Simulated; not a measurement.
## AlGaN2: a failed or faulty run and its cure

System: AlGaN2 (P-4m2, 4 atoms in the cell).
Method of run 1: DFT, PBEsol, plane waves, PAW, PAW set soft_1.

The structure derives from a Materials Project entry. Text and figures count atoms from 1; the logs count them from 0 in places.

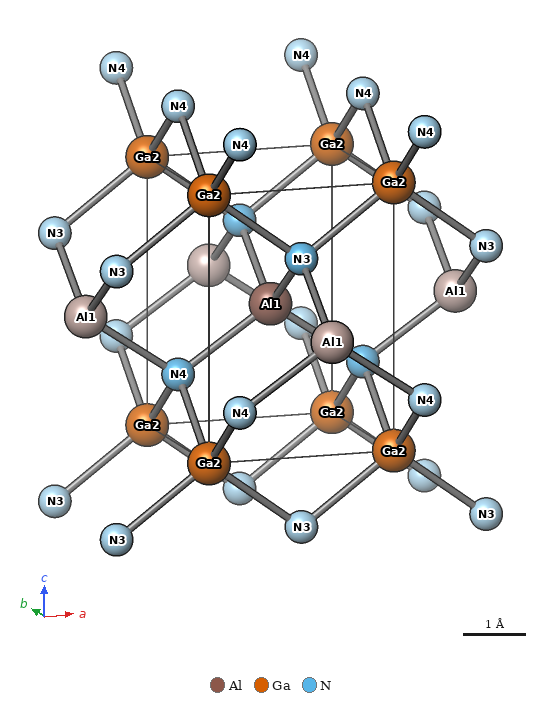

**Figure 1.** The structure as given in the input (ball-and-stick view of the cell of the calculation, seen slightly off an axis; neighbours outside the cell are drawn fainter; atoms are numbered from 1 in the order of the input).

The input, run 1:
```yaml
crystal:
  lattice:
    - [3.1426653957, 0.0, 0.0]
    - [0.0, 3.1426653957, 0.0]
    - [0.0, 0.0, 4.4228354446]
  atoms:
    - { symbol: Al, position: [0.5, 0.5, 0.5] }
    - { symbol: Ga, position: [0.0, 0.0, 0.0] }
    - { symbol: "N", position: [0.5, 0.0, 0.7396108492] }
    - { symbol: "N", position: [0.0, 0.5, 0.2603891508] }
basis:
  ecutwfc: 520.0
kpoints:
  mp_grid: { grid: [8, 8, 6] }
hamiltonian:
  xc: pbesol
  pseudopotentials: { kind: paw, paw: { folder: soft_1 } }
scf:
  occupations: { method: gaussian, width: 0.05 }
  mixing: { algorithm: anderson, beta: 1.5, ndim: 1, preconditioner: none }
  max_iter: 75
output:
  forces: true
  eigenvalues: true
  stress: true
```

Launched with:
```bash
dft run input.yaml --threads 1 --pin off --max-ram 2048MiB --backend cpu --events-out ev --progress --plain --runs-dir out
```

Hardware: 1 thread of Arm Neoverse V2, 24 GiB of memory available, shared host.

Output (run 1):
```
Error: invalid value for `scf.mixing.beta`: must be finite and in (0, 1]; got 1.5
```

What should be changed in this input?

Answer. The input was spoiled on purpose: mixing far too strong (`scf.mixing`). Undamped mixing lets the charge slosh. The program refused the input: “invalid value for `scf.mixing.beta`: must be finite and in (0, 1]; got 1.5”

A run of the same system that converges differs from this input as follows (lines with − go, lines with + come):
```diff
-  mixing: { algorithm: anderson, beta: 1.5, ndim: 1, preconditioner: none }
-  max_iter: 75
```

Output, shortened to warnings, some set-up lines, iterations and results (run 2):
```
Warning: [file] the record states the generating functional pbe (its physics header spells it `PBE`), which answers neither for hamiltonian.xc's functional nor for the pbesol family's — results may be inconsistent (PPs are generated against a specific XC)
Warning: [file] the record states the generating functional pbe (its physics header spells it `PBE`), which answers neither for hamiltonian.xc's functional nor for the pbesol family's — results may be inconsistent (PPs are generated against a specific XC)
Warning: [file] the record states the generating functional pbe (its physics header spells it `PBE`), which answers neither for hamiltonian.xc's functional nor for the pbesol family's — results may be inconsistent (PPs are generated against a specific XC)
Basis set: ecut = 520 eV, 1181 PW (Γ), exchange–correlation on 48×48×72 points (8 copies of the dense FFT grid, shifted against one another)
Symmetry: 8 space group operations
k-points: 60 of 384 (time reversal used)
Initial density: superposition of atomic densities (chi_scale 0.1, normalization cell, long waves kept (reshape's long-wave potential 0.05 eV rms))
[...]
SCF iter   1: F=—  HF=-5030.589462 eV  |F-HF|=—  |Δ(HF+E_count)|=         —  Δρ=1.19e-1  dr2=5.97e0  ethr=3.10e-3  ⟨swp⟩=5.3  Hψ=4861  notcnv=0
SCF iter   2: F=—  HF=-5028.869626 eV  |F-HF|=—  |Δ(HF+E_count)|=    1.72e0  Δρ=3.67e-2  dr2=3.48e-1  ethr=3.10e-3  ⟨swp⟩=2.6  Hψ=2587  notcnv=0
SCF iter   3: F=—  HF=-5028.767453 eV  |F-HF|=—  |Δ(HF+E_count)|=   1.02e-1  Δρ=1.38e-2  dr2=3.79e-2  ethr=1.34e-3  ⟨swp⟩=2.9  Hψ=1947  notcnv=0
SCF iter   4: F=—  HF=-5028.760112 eV  |F-HF|=—  |Δ(HF+E_count)|=   7.34e-3  Δρ=2.88e-3  dr2=3.18e-3  ethr=1.46e-4  ⟨swp⟩=2.0  Hψ=2051  notcnv=0
SCF iter   5: F=—  HF=-5028.757533 eV  |F-HF|=—  |Δ(HF+E_count)|=   2.58e-3  Δρ=3.82e-4  dr2=2.79e-5  ethr=1.22e-5  ⟨swp⟩=2.0  Hψ=2025  notcnv=0
SCF iter   6: F=—  HF=-5028.757563 eV  |F-HF|=—  |Δ(HF+E_count)|=   2.96e-5  Δρ=1.33e-4  dr2=4.18e-6  ethr=1.07e-7  ⟨swp⟩=2.3  Hψ=1733  notcnv=0
SCF iter   7: F=-5028.757564 eV  HF=-5028.757564 eV  |F-HF|=9.25e-10  |Δ(HF+E_count)|=   8.94e-7  Δρ=1.13e-5  dr2=2.87e-8  ethr=3.85e-10  ⟨swp⟩=2.8  Hψ=4248  notcnv=0
SCF 1 converged in 7 iterations: F = -5028.757564 eV  dr2 = 2.87e-8
SCF converged after 7 iterations
Free energy (F): -5028.757564 eV
Harris-Foulkes:  -5028.757564 eV  (|F-HF|=9.25e-10)
Internal energy: -5028.757564 eV  (E = F + TS)
E sigma→0 (E₀):  -5028.757564 eV
Fermi energy:    9.664293 eV
--- Per-component energies (eV) ---
  E_band       = -1.922995
  E_kinetic    = 396.035410
  E_local      = -1920.104356  (includes V_loc(G=0)·N_el)
  E_nonlocal   = -8.434216
  E_hartree    = 1114.118034
  E_xc         = -219.187453
  E_vxc        = -237.009912  (∫ρ·V_xc dr)
  E_paw        = -2660.838755  (= ΣΔE_a)
  E_vpaw       = -460.647641  (= ΣTr[D̂ρ^β])
  E_aug_tail   = -0.000050  (compensation charges beyond the density's cutoff)
  E_ewald      = -1731.284493
  E_core_change = 0.938316  (= ΣΔE_core)
  E_smearing   = -0.000000  (= −TS)
  E_closure    = -0.000000  (closes the sum)
  Σ components = -5028.757564   (vs F -5028.757564, Δ=0.00e0)
--- Forces (eV/Å), atoms counted from 1 ---
  atom   1  Al    -0.00000000     0.00000000     0.00000000
  atom   2  Ga     0.00000000    -0.00000000    -0.00000000
  atom   3  N      0.00000000    -0.00000000     0.00090903
  atom   4  N      0.00000000     0.00000000    -0.00090903
  max |Σ_I F_I| component: 9.89e-17 eV/Å
--- Stress (GPa, compression-positive) ---
       -0.015030       0.000000       0.000000
        0.000000      -0.015030       0.000000
        0.000000       0.000000       0.013415
  P = ⅓ Tr σ = -0.0055 GPa (-0.055 kbar)
```

The two runs side by side:

| quantity | run 1 | run 2 |
| --- | --- | --- |
| outcome | refused | converged |
| free energy per atom (eV) | – | −1257.1894 |
| gap on the mesh (eV) | – | 2.78 |
| pressure (GPa) | – | −0.01 |
| volume per atom (Å³) | – | 10.92 |
| largest force (eV/Å) | – | 0.001 |
| SCF iterations | – | 7 |
| irreducible k-points | – | 60 |
| plane waves at Γ | – | 1181 |

Notes on run 2: Warnings of the run: the PAW datasets were made with another functional.
